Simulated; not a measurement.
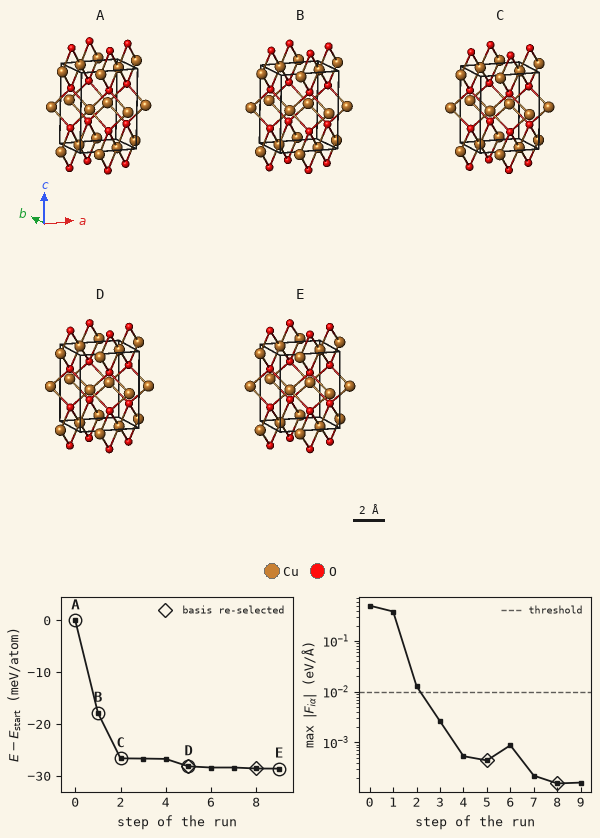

Frames of a relaxation of crystalline CuO (set up in P1), marked on the history of the run. Style: ball-and-stick. Shown: the cell of the calculation, slightly off an axis.

Case: cell sheared at random, sigma 0.06, atoms nudged by 0.01 Å; relaxed back.

Theory: DFT PBE, scalar-relativistic, plane waves, PAW.

Input file:
```yaml
crystal:
  lattice:
    - [3.8978877304, 0.0155032269, -0.0479606686]
    - [-0.0155463584, -4.2326275694, 0.114276141]
    - [0.0593276211, 0.1409680518, -5.4108185406]
  atoms:
    - { symbol: Cu, position: [0.7488058893, 0.2469561697, 0.9977076896] }
    - { symbol: Cu, position: [0.2535742188, 0.7556025287, 0.9976890304] }
    - { symbol: Cu, position: [0.7501057863, 0.7485689719, 0.4982617303] }
    - { symbol: Cu, position: [0.2482106572, 0.2494973366, 0.499915569] }
    - { symbol: O, position: [0.4988172485, -0.0029292714, 0.7548277524] }
    - { symbol: O, position: [-0.0009793551, 0.5009613046, 0.7507046189] }
    - { symbol: O, position: [0.5017505902, 0.0022391388, 0.2491472207] }
    - { symbol: O, position: [-0.0002850352, 0.4991038212, 0.2517463888] }
basis:
  ecutwfc: 420
kpoints:
  mp_grid: { grid: [8, 8, 8] }
hamiltonian:
  xc: pbe
scf:
  occupations: { method: gaussian, width: 0.15 }
output:
  forces: true
  stress: true
  eigenvalues: true
relax:
  adjacent_minimum: "off"
  f_tol: 0.01
  max_steps: 80
  cell: { stress_tol: 0.1 }
```

Command:
```bash
dft run input.yaml --threads 2 --pin off --max-ram 5120MiB --backend cpu --events-out ev --progress --plain --runs-dir out
```

### Describe the path.

The run was cut off at its time limit before the program reported convergence, but its last step already meets the force threshold: the largest component is 0.00016 eV/Å against 0.01 eV/Å. The pressure is within 0.01 GPa of its target. Cu2 moves most relative to the cell: 0.030 Å along [−2 −3 1]. Largest moves by element: Cu 0.030 Å, O 0.028 Å. The volume changes by +0.4 %, with a 3.898 → 4.159 Å (+6.7 %), b 4.234 → 4.180 Å (−1.3 %), c 5.413 → 5.152 Å (−4.8 %), α 93.0° → 90.0°, β 88.7° → 90.0°, γ 90.5° → 90.0°. Among the contacts that change: Cu4–O5 2.058 → 1.958 Å, Cu2–O8 2.032 → 1.958 Å, Cu4–O8 2.022 → 1.958 Å, Cu3–O8 1.910 → 1.958 Å. Bond angles that change, for instance: Cu1–O7–Cu3 122.5° → 115.9°, Cu2–O5–Cu4 122.1° → 115.9°, Cu1–O7–Cu2 92.2° → 97.7°. Within 0.06 Å the space group is P-1 at the start and P4_2/mmc at the end; at a tighter tolerance it can be lower. The energy falls by 28.6 meV per atom in 7 accepted moves (9 points after the start). Largest force component: 0.5 eV/Å at the start, 0.00016 eV/Å at the end. Pressure: −2.14 GPa at the start and 0.00 GPa at the end. The SCF was repeated twice at an unchanged geometry on a basis and grid sized afresh for the cell, which shifted the energy by 1.4 meV per atom at most. The run took 17 min on 2 threads of Arm Neoverse V1 (shared host), peak memory 1.1 GiB. Energy changes below include the shifts from bases selected anew. From step 0 to 1: volume +0.8 %, energy −17.8 meV per atom. From step 1 to 2: O5 moves most (0.03 Å), volume −1.3 %, energy −8.8 meV per atom. From step 2 to 5: O atoms move most (0.02 Å), volume +0.7 %, energy −1.5 meV per atom. From step 5 to 9: volume +0.3 %, energy −0.4 meV per atom.

| step | E − E(0), meV/atom | largest force component, eV/Å | pressure, GPa | volume, Å³/atom | note |
| --- | --- | --- | --- | --- | --- |
| 0 | 0.00 | 0.4996 | -2.14 | 11.149 |  |
| 1 | -17.82 | 0.3825 | -1.56 | 11.234 |  |
| 2 | -26.59 | 0.0128 | 1.04 | 11.084 |  |
| 3 | -26.63 | 0.0026 | -0.17 | 11.178 |  |
| 4 | -26.70 | 0.0005 | 0.00 | 11.165 |  |
| 5 | -28.14 | 0.0004 | 0.20 | 11.165 | same geometry, new basis |
| 6 | -28.36 | 0.0009 | 0.07 | 11.188 |  |
| 7 | -28.36 | 0.0002 | 0.00 | 11.195 |  |
| 8 | -28.55 | 0.0002 | 0.01 | 11.195 | same geometry, new basis |
| 9 | -28.58 | 0.0002 | 0.00 | 11.197 |  |
